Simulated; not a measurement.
**ZnSe: a failed or faulty run and its cure**

System: ZnSe (I-4m2, 4 atoms in the cell).
Method of the first run: DFT, PBEsol, plane waves, PAW.

The structure derives from a Materials Project entry. Text and figures count atoms from 1; the logs count them from 0 in places.

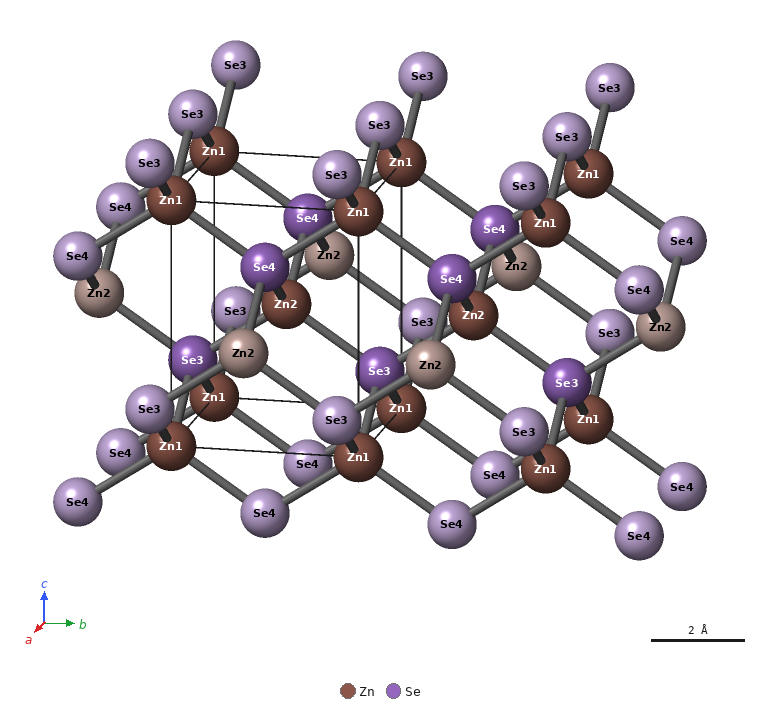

Fig. 1: The input geometry (ball-and-stick view of the cell of the calculation, repeated 1 × 2 × 1, seen slightly off an axis; neighbours outside the cell are drawn fainter; atoms are numbered from 1 in the order of the input). Near neighbours in the crystal (not all of them lie inside the picture): Zn has 4 Se at 2.49 Å; Se has 4 Zn at 2.49 Å.

## Input, the first run
```yaml
crystal:
  lattice:
    - [2.9292886163, 2.9292886163, 0.0]
    - [-2.9292886163, 2.9292886163, 0.0]
    - [0.0, 0.0, 5.498049403]
  atoms:
    - { symbol: Zn, position: [0.0, 0.0, 0.0] }
    - { symbol: Zn, position: [0.5, 0.5, 0.5] }
    - { symbol: Se, position: [0.5, 0.0, 0.25] }
    - { symbol: Se, position: [0.0, 0.5, 0.75] }
basis:
  ecutwfc: 420
kpoints:
  mp_grid: { grid: [8, 8, 6] }
hamiltonian:
  xc: pbesol
scf:
  occupations: { method: gaussian, width: 0.02 }
  max_iter: 75
output:
  forces: true
  eigenvalues: true
  stress: true
relax:
  adjacent_minimum: "off"
  f_tol: 0.008
  max_steps: 40
  cell: { stress_tol: 0.015, fix: [a, b, gamma] }
magnetization:
  spin_polarized: [1, 2]
```

Launched with:
```bash
dft run input.yaml --threads 1 --pin off --max-ram 2560MiB --backend cpu --events-out ev --progress --plain --runs-dir out
```

Hardware: 1 thread of Intel Xeon (Granite Rapids), 32 GiB of memory available, shared host.

## Output (the first run)
```
Error: YAML parse error: error: line 30 column 19: expected string scalar
  --> <input>:30:19
   |
28 |   cell: { stress_tol: 0.015, fix: [a, b, gamma] }
29 | magnetization:
30 |   spin_polarized: [1, 2]
   |                   ^ expected string scalar
```

Diagnose this run and give a change of the input that cures it.

This input holds a deliberate fault: a value of the wrong type (`magnetization.spin_polarized`). The program refused the input: “YAML parse error: error: line 30 column 19: expected string scalar --> <input>:30:19 | 28 | cell: { stress_tol: 0.015, fix: [a, b, gamma] } 29 | magnetization: 30 | spin_polarized: [1, 2] | ^ expected string scalar”

A run of the same system that converges differs from this input as follows (lines with − go, lines with + come):
```diff
-  max_iter: 75
-magnetization:
-  spin_polarized: [1, 2]
```

## Output, shortened to warnings, some set-up lines, iterations and results (the second run)
```
Basis set: ecut = 420 eV, 1843 PW (Γ), exchange–correlation on 60×60×80 points (8 copies of the dense FFT grid, shifted against one another)
Symmetry: 16 space group operations
k-points: 60 of 384 (time reversal used)
Initial density: superposition of atomic densities (neutral atoms: chi_scale 0, normalization atom), corrected by the library's trained network
[...]
SCF iter   1: F=—  HF=-17412.837208 eV  |F-HF|=—  |Δ(HF+E_count)|=         —  Δρ=3.71e-3  dr2=1.36e-2  ethr=1.77e-3  ⟨swp⟩=6.1  Hψ=8786  notcnv=0
SCF iter   2: F=—  HF=-17412.832938 eV  |F-HF|=—  |Δ(HF+E_count)|=   4.27e-3  Δρ=1.38e-3  dr2=3.43e-3  ethr=2.43e-5  ⟨swp⟩=2.0  Hψ=3728  notcnv=0  defer=116
SCF iter   3: F=—  HF=-17412.832446 eV  |F-HF|=—  |Δ(HF+E_count)|=   4.92e-4  Δρ=1.09e-3  dr2=9.99e-4  ethr=6.12e-6  ⟨swp⟩=2.0  Hψ=3188  notcnv=0  defer=116
SCF iter   4: F=—  HF=-17412.832262 eV  |F-HF|=—  |Δ(HF+E_count)|=   1.84e-4  Δρ=3.41e-4  dr2=1.31e-4  ethr=1.78e-6  ⟨swp⟩=2.0  Hψ=2861  notcnv=0  defer=116
SCF iter   5: F=—  HF=-17412.832335 eV  |F-HF|=—  |Δ(HF+E_count)|=   7.29e-5  Δρ=1.33e-4  dr2=2.27e-5  ethr=2.34e-7  ⟨swp⟩=2.6  Hψ=3018  notcnv=0  defer=116
[... 24 lines ...]
SCF iter   6: F=—  HF=-17412.846146 eV  |F-HF|=—  |Δ(HF+E_count)|=   2.04e-9  Δρ=3.47e-7  dr2=1.63e-10  ethr=1.67e-12  ⟨swp⟩=3.0  Hψ=3900  notcnv=0
SCF iter   7: F=—  HF=-17412.846146 eV  |F-HF|=—  |Δ(HF+E_count)|=  2.15e-10  Δρ=9.85e-8  dr2=1.14e-11  ethr=1.00e-12  ⟨swp⟩=2.0  Hψ=2226  notcnv=0
SCF iter   8: F=-17412.846146 eV  HF=-17412.846146 eV  |F-HF|=3.64e-12  |Δ(HF+E_count)|=  7.28e-12  Δρ=1.41e-8  dr2=1.36e-13  ethr=1.00e-12  ⟨swp⟩=5.0  Hψ=8288  notcnv=0
SCF 4 converged in 8 iterations: F = -17412.846146 eV  dr2 = 1.36e-13
relax step   4: F+E_penalty+E_count = -17412.84614612 eV  Δ(F+E_penalty+E_count) = +7.179e-4 eV  max|allowed force component| = 7.026e-17 eV/Å  Δτ_max = 0.0000 Å  P = -1.843 …
basis re-selected at this cell: Δ(F+E_penalty+E_count) = +7.179e-4 eV, ΔP = -0.001 GPa vs the last step (what re-selecting the basis moved, of the pressure what is left beyond the Pulay correction that the steps carried, after the strain that the cell walked since its last selection, with what the …
SCF converged after 8 iterations
Free energy (F): -17412.846146 eV
Harris-Foulkes:  -17412.846146 eV  (|F-HF|=3.64e-12)
Internal energy: -17412.846146 eV  (E = F + TS)
E sigma→0 (E₀):  -17412.846146 eV
Fermi energy:    7.154806 eV
--- Per-component energies (eV) ---
  E_band       = -777.526027
  E_kinetic    = 499.332961
  E_local      = -8804.812591  (includes V_loc(G=0)·N_el)
  E_nonlocal   = 45.873850
  E_hartree    = 4070.236377
  E_xc         = -477.364730
  E_vxc        = -300.391895  (∫ρ·V_xc dr)
  E_paw        = -7318.328600  (= ΣΔE_a)
  E_vpaw       = -357.999224  (= ΣTr[D̂ρ^β])
  E_aug_tail   = -0.001881  (compensation charges beyond the density's cutoff)
  E_ewald      = -5431.393143
  E_core_change = 3.611611  (= ΣΔE_core)
  E_smearing   = -0.000000  (= −TS)
  E_closure    = 0.000000  (closes the sum)
  Σ components = -17412.846146   (vs F -17412.846146, Δ=0.00e0)
--- Forces (eV/Å), atoms counted from 1 ---
  atom   1  Zn     0.00000000    -0.00000000    -0.00000000
  atom   2  Zn     0.00000000    -0.00000000    -0.00000000
  atom   3  Se    -0.00000000     0.00000000     0.00000000
  atom   4  Se    -0.00000000     0.00000000     0.00000000
  max |Σ_I F_I| component: 1.70e-16 eV/Å
--- Stress (GPa, compression-positive) ---
       -2.770472      -0.000000       0.000000
       -0.000000      -2.770472      -0.000000
        0.000000      -0.000000       0.010534
  P = ⅓ Tr σ = -1.8435 GPa (-18.435 kbar)
--- Relaxed structure (3 steps of the walk, 3 accepted, 1 SCFs on fresh bases) ---
  F+E_penalty+E_count = -17412.84614612 eV   max|allowed force component| = 7.026e-17 eV/Å   (the final SCF, on the basis selected at the relaxed cell)
  cell:  # Å, volume = 91.8820 Å³
    - [2.9292886163, 2.9292886163, 1.9759746293418837e-33]
    - [-2.9292886163, 2.9292886163, 1.4802867262438706e-33]
[...]
```

## The two runs side by side

```csv
quantity,the first run,the second run
outcome,refused,converged
free energy per atom (eV),–,−4353.2115
gap on the mesh (eV),–,0.92
pressure (GPa),–,−1.84
volume per atom (Å³),–,22.97
largest force (eV/Å),–,0.000
SCF iterations,–,26
irreducible k-points,–,60
```
